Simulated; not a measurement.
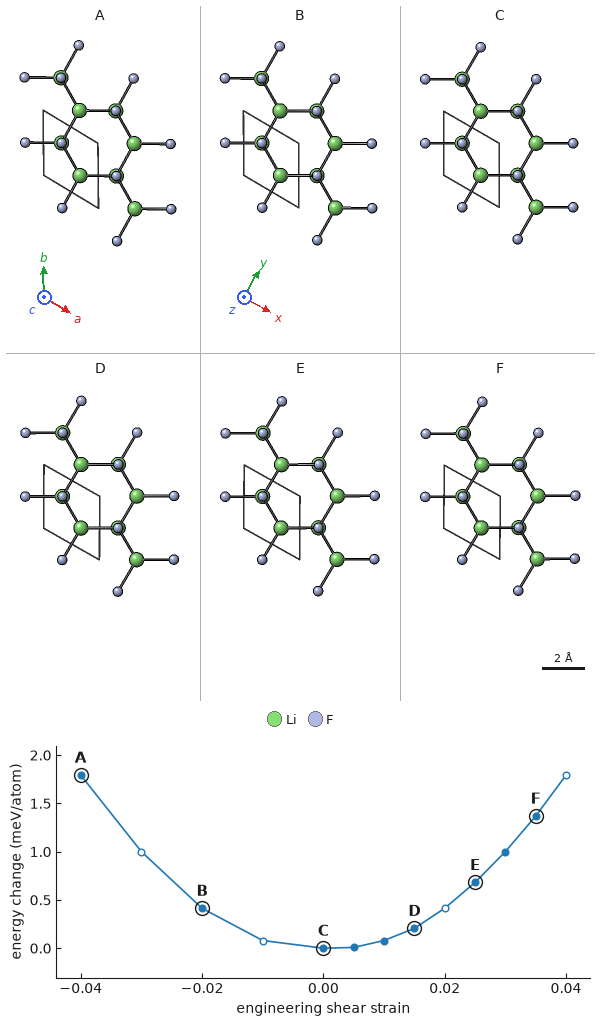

Energy scan for solid LiF (P6_3mc), in which the cell is strained in shear in the xy plane, with the atoms kept at their fractional coordinates. x, y and z are the Cartesian axes of the input. The lettered frames are marked on the plot. Hollow markers are points alike by symmetry, not computed again. A ball-and-stick model of the cell of the calculation, repeated 2 × 2 × 2 with one cell outlined, seen along the c axis.

These are results of an electronic-structure code, DFT LDA, scalar-relativistic, plane waves, PAW, not measurements. Settings: plane-wave cutoff 420 eV; k-point mesh 9 × 9 × 6; occupations gaussian; smearing width 0.05 eV; no spin polarisation. Energies (free energies at the smearing named) are counted from the cell as listed in its source, which wasn't relaxed.

Describe the profile.

Answer. Of the computed points the lowest is at the strain 0.00, 0.00 meV/atom. At the ends of the scan the energy is 1.79 meV/atom (−0.04) and 1.79 meV/atom (0.04). The unrelaxed reference is under a pressure of −3.0 GPa. The distortion takes the space group from P6_3mc to P2_1. At the strain −0.04 the cell of the drawing goes a 3.061 → 3.062 Å, b 3.061 → 3.114 Å, γ 120.0° → 121.7°.

The computed points:

| engineering shear strain | energy change (meV/atom) |
| --- | --- |
| −0.040 | 1.79 |
| −0.030 | 1.00 |
| −0.020 | 0.41 |
| −0.010 | 0.08 |
| 0.000 | 0.00 |
| 0.005 | 0.01 |
| 0.010 | 0.08 |
| 0.015 | 0.21 |
| 0.020 | 0.41 |
| 0.025 | 0.68 |
| 0.030 | 1.00 |
| 0.035 | 1.37 |
| 0.040 | 1.79 |

Points that are alike by symmetry were computed once.

Cost: 9 of the runs behind this (LDA single point; inputs of 4 atoms) took 1.5 to 6.2 s of wall time each (median 4.7 s), on one thread (processor not recorded). The program was a development build.
